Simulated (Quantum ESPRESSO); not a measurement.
System: AlN, space group P6_3/mmc (No. 194), 4 atoms in the cell. The cell is scaled at fixed shape and fractional positions. At 9.95 Å³/atom, a = 3.312 Å, c = 4.188 Å (hexagonal axes). Level of theory: r2SCAN, SG15 PBE 1.2, no spin polarisation, no spin-orbit coupling, 6×6×5 k mesh, 1197 eV cutoff, Fermi-Dirac smearing of 0.05 eV; code Quantum ESPRESSO.

At 9.95 Å³/atom the lowest conduction levels at the points plotted lie 3.69 eV (Γ), 4.56 eV (M) and 5.78 eV (K) above the valence top at Γ.

Question: How does each level move from 9.35 Å³/atom to 10.34 Å³/atom?

Answer: Γ falls by 0.79 eV, M falls by 0.32 eV and K rises by 0.12 eV. Straight lines against ln V have slopes of −7.9 eV at Γ, −3.2 eV at M and +1.2 eV at K. The lowest is the one at Γ, over the whole range, so among these points the gap stays direct.

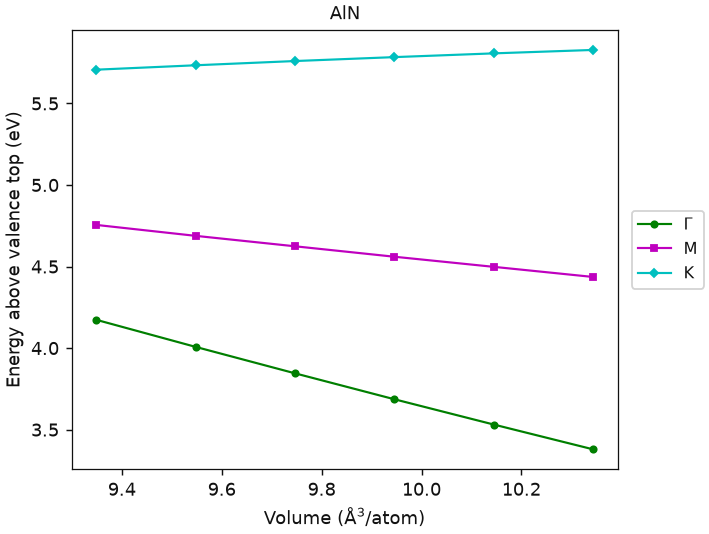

Lowest conduction level at each named k point, counted from the valence-band top at Γ.

| volume | Γ (eV) | M (eV) | K (eV) |
| --- | --- | --- | --- |
| 9.35 Å³/atom | 4.17 | 4.75 | 5.71 |
| 9.55 Å³/atom | 4.01 | 4.69 | 5.73 |
| 9.75 Å³/atom | 3.85 | 4.62 | 5.76 |
| 9.95 Å³/atom | 3.69 | 4.56 | 5.78 |
| 10.14 Å³/atom | 3.53 | 4.50 | 5.81 |
| 10.34 Å³/atom | 3.38 | 4.44 | 5.83 |

The potentials were made for another functional. LDA, GGA and most meta-GGA functionals understate gaps. The usual form of AlN is wurtzite.

Cost: 6 timed runs behind this (r2SCAN single point; inputs of 4 atoms) needed 2.4 to 2.8 min of wall time each (median 2.7 min), on 2 MPI ranks of Intel Xeon 6975P-C (Granite Rapids). Launch command: `OMP_NUM_THREADS=1 mpirun -n 2 pw.x -nk 2 -in pw.in > pw.out`. The hosts were shared, so the times are rough. Quantum ESPRESSO was version 7.5.
